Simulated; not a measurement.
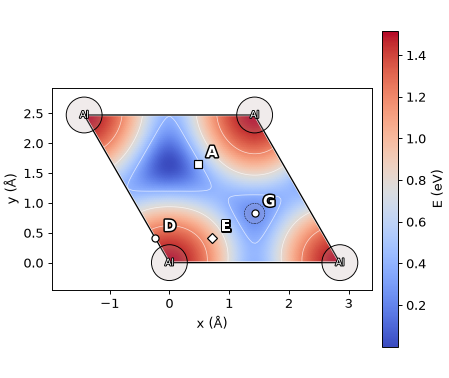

S on an Al(001) slab cut from the P6_3/mmc phase, its upper half relaxed before the scan (36 atoms of substrate and one adsorbate in a 2 × 2 cell). 
- S is moved over the surface cell; relaxed at each place: the height of the adsorbate's atoms; substrate rigid; the origin of the map has the adsorbate above Al33.
- Places are given modulo a cell vector. The map is drawn in real space over the plane of the surface.
- The scan uses a 6 × 6 grid; 10 points were computed and 26 follow by symmetry.
- Places are given in fractions of the 1 × 1 surface cell.
- All energies are given in eV relative to the lowest grid point.
- These are results of DFT PBE, scalar-relativistic, plane waves, PAW, not measurements. Settings: cutoff 420 eV, k-mesh 6×6×1, gaussian smearing 0.1 eV, no spin polarisation.

The picture shows a smooth colour map with a few white contour lines, labelled circles for the atoms of the top layer and small ones for the second layer, the outline of one cell of the plane, lettered points. Between grid points the surface is interpolated.

### What kind of point is each of E, G: minimum, saddle, maximum or slope?

E: on a slope; G: minimum. (In these two coordinates alone; a stationary point may lie a little off the grid point.)

### Rank the lettered points by energy, lowest first.

G (0.24 eV), A (0.35 eV), E (1.02 eV), D (1.34 eV).

PAW datasets: the set soft_1.

The run behind this (37 atoms in its input) took 5.8 min of wall time on 4 threads of AMD EPYC 9R45 (Zen 5). The command was `dft run input.yaml --threads 4 --pin off --max-ram 12288MiB --backend cpu --events-out ev --progress --plain --runs-dir out`. The host was shared, and the program was a development build.
